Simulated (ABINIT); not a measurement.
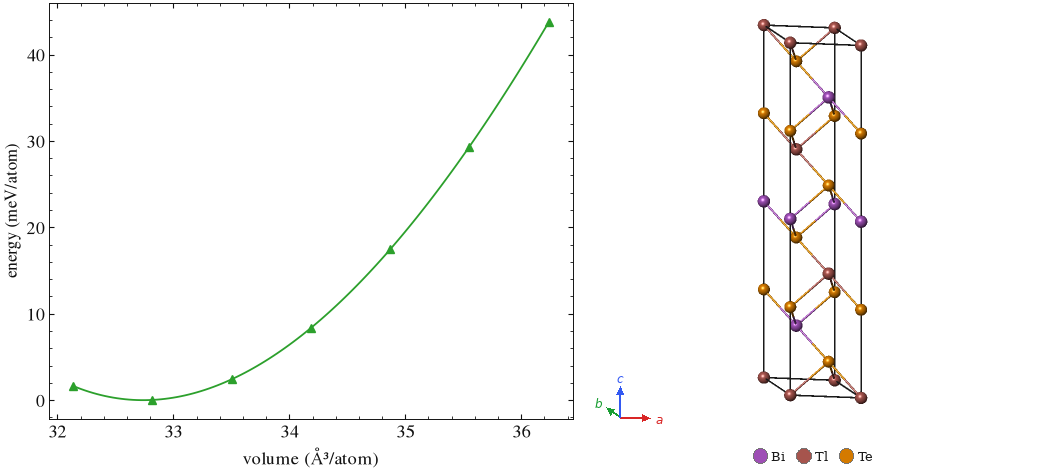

The plot gives the computed energy against volume for TlBiTe₂, space group R-3m (No. 166). The conventional cell is drawn beside the plot.

Structure:
```xyz
4
Lattice="2.2633 1.3067 7.7059 -2.2633 1.3067 7.7059 0.0000 -2.6135 7.7059" Properties=species:S:1:pos:R:3 pbc="T T T"
Bi    0.0000    0.0000   11.5588
Tl    0.0000    0.0000    0.0000
Te    0.0000    0.0000    5.7794
Te    0.0000    0.0000   17.3382
```

Calculation (ABINIT 10.8.3): plane-wave DFT, no spin polarisation; energies at scaled volumes of the given cell, shape and fractions fixed, counted from the fit's minimum, third-order Birch-Murnaghan fit. Level: PBEsol.

- k mesh: 7×7×7
- occupations: Fermi–Dirac
- smearing width: 0.05 eV
- potentials: JTH PAW PBE v2.0
- wave cutoff: 598.7 eV
- program settings: ecut fine grid 1197.3 eV

From this curve and the settings, what does the calculation give for the pressure at the same points?

The pressure falls from 0.88 GPa at volume 32.13 Å³/atom to −3.64 GPa at 36.24 Å³/atom, and changes sign near 32.74 Å³/atom.

| volume (Å³/atom) | pressure (GPa) |
| --- | --- |
| 32.13 | 0.88 |
| 32.82 | −0.11 |
| 33.50 | −1.00 |
| 34.19 | −1.78 |
| 34.87 | −2.48 |
| 35.55 | −3.10 |
| 36.24 | −3.64 |

Keep in mind: pressures at fixed basis lie under the slope of the energies; spin-orbit coupling left out, heavy elements; shape and atomic fractions are frozen while scaling, which makes layered, chain and framework solids too stiff.

Run time: the PBEsol equation of state behind this (4 atoms in its input) took 21 min of wall time on 4 MPI ranks of Arm Neoverse V1. Launch command: `mpirun --bind-to none -np 4 abinit run.abi > log 2>&1`. The host was shared with other jobs.
